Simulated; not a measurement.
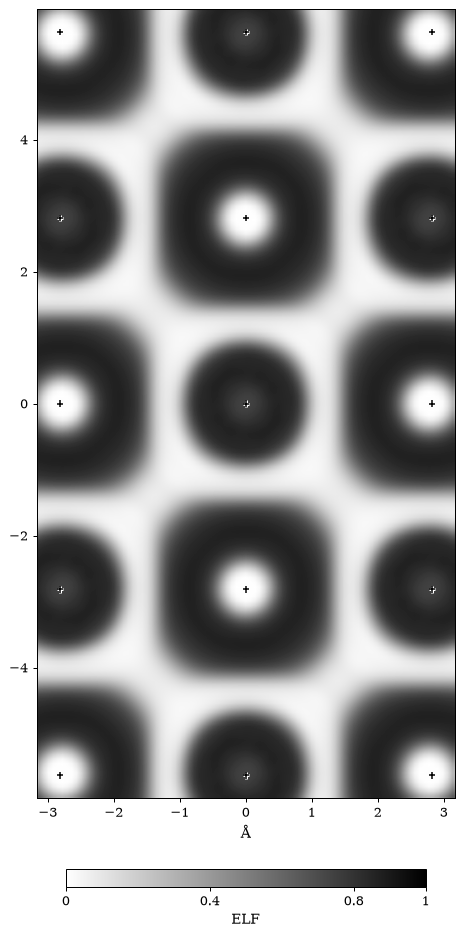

The electron localisation function on a plane through atoms (crosses mark nuclei in the plane).

Theory: DFT PBEsol, scalar-relativistic, plane waves, PAW.

Candidates:
A. VIr, a = 2.77 Å, b = 2.77 Å, c = 3.65 Å, α = 90.00°, β = 90.00°, γ = 90.00°. Space group P4/mmm; computed pressure about −11 GPa in this cell; the program warned that a starting moment wasn't kept; spin-polarised, but the moments vanished.
B. CaS, a = 5.63 Å, b = 5.63 Å, c = 5.63 Å, α = 90.00°, β = 90.00°, γ = 90.00°. Space group Fm-3m; a structure from a database of computed crystals, not necessarily the ambient phase.

**Which system is this?**

Candidate B: CaS on the (010) plane of the conventional cell, which holds Ca and S. Ca–S (2.82 Å): the ELF peaks at about 0.85 in the valence shell of S, 0.9 Å from its nucleus, and is about 0.30 at the midpoint: a closed-shell, largely ionic contact.

Wall-clock times with 2 atoms in the input: PBEsol cell relaxation, 2.1 s on 4 threads; PBEsol single point, 63 s on one thread. They ran on Arm Neoverse V1. This isn't a like-for-like benchmark. The hosts were shared with other jobs. The program was a development build.
